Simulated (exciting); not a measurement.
## A series of single points on InPd

System: InPd (Pm-3m, 2 atoms in the cell).
Method: Kohn-Sham DFT of a periodic cell, PBE, all-electron LAPW+lo, shipped species files, no spin polarisation (exciting sodium).

The 7 runs differ only in the geometry, by an even scaling of the cell at fixed fractional positions. The structure derives from a Materials Project entry.

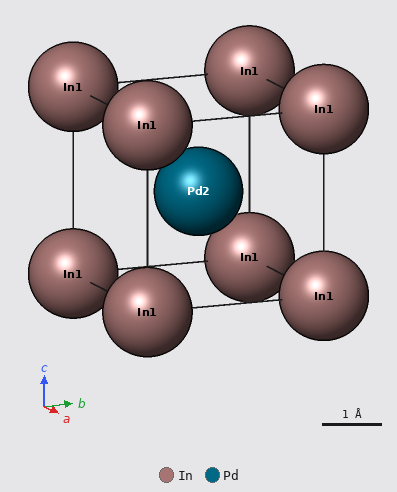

Figure 1. The structure of run 4 (spheres-only view of the cell of the calculation, seen slightly off an axis; atoms are numbered from 1 in the order of the input). An atom can appear more than once, as a periodic image.

**Input of run 4**
```
<input>
  <title>InPd</title>
  <structure speciespath="./" tshift="false">
    <crystal scale="1">
      <basevect>6.182966145531 0.000000000000 0.000000000000</basevect>
      <basevect>0.000000000000 6.182966145531 0.000000000000</basevect>
      <basevect>0.000000000000 0.000000000000 6.182966145531</basevect>
    </crystal>
    <species speciesfile="In.xml" rmt="2.3">
      <atom coord="0.000000000000 0.000000000000 0.000000000000"/>
    </species>
    <species speciesfile="Pd.xml" rmt="2.3">
      <atom coord="0.500000000000 0.500000000000 0.500000000000"/>
    </species>
  </structure>
  <groundstate do="fromscratch" ngridk="8 8 8" rgkmax="9" gmaxvr="14" lmaxapw="10" lmaxmat="10" lmaxvr="8" xctype="GGA_PBE" stype="Fermi Dirac" swidth="0.00183747" nempty="14" ValenceRelativity="iora*" epsengy="1e-05" epspot="1e-05" maxscl="60" tforce="true" outputlevel="normal"/>
</input>
```

Command:
```bash
OMP_NUM_THREADS=1 exciting_smp
```

Lattice vectors (Å) and fractional positions of run 4:
```
   3.271885    0.000000    0.000000
   0.000000    3.271885    0.000000
   0.000000    0.000000    3.271885
In  0.000000  0.000000  0.000000
Pd  0.500000  0.500000  0.500000
```

Run 6 has the same physical settings and fractional positions; its lattice vectors (Å) are:
```
   3.314941    0.000000    0.000000
   0.000000    3.314941    0.000000
   0.000000    0.000000    3.314941
```

**Results, with one run withheld**

```tsv
run	volume per atom (Å³)	free energy per atom, from the lowest run given (meV)
1	16.462	57.74
2	16.813	33.07
3	17.163	15.21
4	17.513	4.72
5	17.863	0.00
6	18.214	?
7	18.564	3.84
```

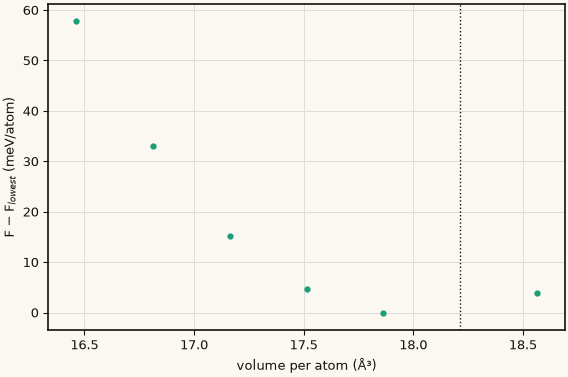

Figure 2. Free energy per atom of the runs given; the dotted line marks run 6.

Fit the runs given and predict run 6.

A cubic polynomial in V^(−2/3) (the Birch–Murnaghan form), fitted to the 6 runs given, misses them by at most 0.31 meV per atom. With x = V^(−2/3) − 0.14908 Å⁻², it reads F = 8.3423 + 5004 x + 7.1179e+05 x² + 6.705e+06 x³ (meV per atom). At run 6 it gives −0.24 meV per atom, and the run itself gives −0.71. The fit has its minimum at 18.042 Å³ per atom, where V d²F/dV² gives 106 GPa: the bulk modulus at this level, since symmetry fixes the shape and the positions.

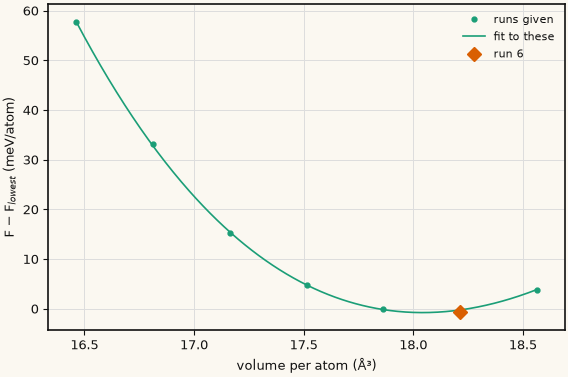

Figure 3. The fit and the withheld run.

**Some lines of the output (run 6)**
```
[...]
 DOS at Fermi energy (states/Ha/cell)       :        36.04277570
 Absolute change in total energy   (target) :  0.114612E-03  ( 0.100000E-04)
 Total energy                               :    -10930.34548986
 Fermi energy                               :         0.33078169
 DOS at Fermi energy (states/Ha/cell)       :        36.04269861
 Absolute change in total energy   (target) :  0.208688E-04  ( 0.100000E-04)
 Total energy                               :    -10930.34549063
 DOS at Fermi energy (states/Ha/cell)       :        36.04271133
 Absolute change in total energy   (target) :  0.767735E-06  ( 0.100000E-04)
 Total energy                               :    -10930.34548966
 DOS at Fermi energy (states/Ha/cell)       :        36.04270985
 Absolute change in total energy   (target) :  0.967877E-06  ( 0.100000E-04)
 Total energy                               :    -10930.34548983
 DOS at Fermi energy (states/Ha/cell)       :        36.04271051
```

Wall times with 2 atoms in the input: PBE equation of state (6 runs), 59 to 74 s each; PBE single point, 71 s. They ran on one thread of Arm Neoverse V2. This isn't a like-for-like benchmark. The hosts were shared with other jobs.
